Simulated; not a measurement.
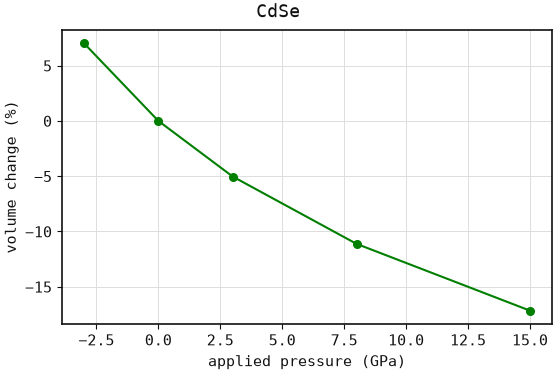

The picture above shows the volume change against applied pressure for CdSe, space group P6_3mc (No. 186).

The given structure:
```cif
data_structure
_symmetry_space_group_name_H-M 'P 1'
_symmetry_Int_Tables_number 1
_cell_length_a 4.3030
_cell_length_b 4.3030
_cell_length_c 7.0227
_cell_angle_alpha 90.000
_cell_angle_beta 90.000
_cell_angle_gamma 120.000
_cell_volume 112.61
loop_
_atom_site_label
_atom_site_type_symbol
_atom_site_fract_x
_atom_site_fract_y
_atom_site_fract_z
_atom_site_occupancy
Cd1 Cd 0.66667 0.33333 0.50010 1
Cd2 Cd 0.33333 0.66667 0.00010 1
Se1 Se 0.66667 0.33333 0.87580 1
Se2 Se 0.33333 0.66667 0.37580 1
```

How it was computed, with an electronic-structure code: volume, enthalpy and cell of a crystal along a series of hydrostatic pressures at zero temperature, keeping its symmetry; changes are against the given cell; the k mesh follows the cell and the gap; plane waves with PAW datasets, Γ-centred k mesh. Level: PBEsol, no spin polarisation.

- wave cutoff: 420 eV
- occupations: Gaussian
- k mesh at zero pressure: 12×12×6
- smearing width at zero pressure: 0.02 eV

From this curve and the settings, what does the calculation give for the band gap, change of a and change of c at the same points?

The band gap stays open and runs from 0.399 eV at applied pressure −3 GPa to 0.860 eV at 15 GPa. The change of a falls from 2.31 % at applied pressure −3 GPa to −6.68 % at 15 GPa. The change of c falls from 2.24 % at applied pressure −3 GPa to −4.87 % at 15 GPa.

```
applied pressure (GPa)  band gap (eV)  change of a (%)  change of c (%)
                    -3          0.399             2.31             2.24
                     0          0.538             0.00             0.00
                     3          0.642            -1.74            -1.64
                     8          0.770            -3.97            -3.63
                    15          0.860            -6.68            -4.87
```

Keep in mind: a crossing between the sampled k points may be missed.

Time and hardware: 5 timed runs behind this (inputs of 4 atoms) took 2 to 3.3 min of wall time each (median 2.5 min), on one thread of AMD EPYC 7R43 (Zen 3). For example: PBEsol cell relaxation, 3.3 min. Launch command: `dft run input.yaml --threads 1 --pin off --max-ram 2560MiB --backend cpu --events-out ev --progress --plain --runs-dir out`. The hosts were shared, so the times are rough. The program was a development build.
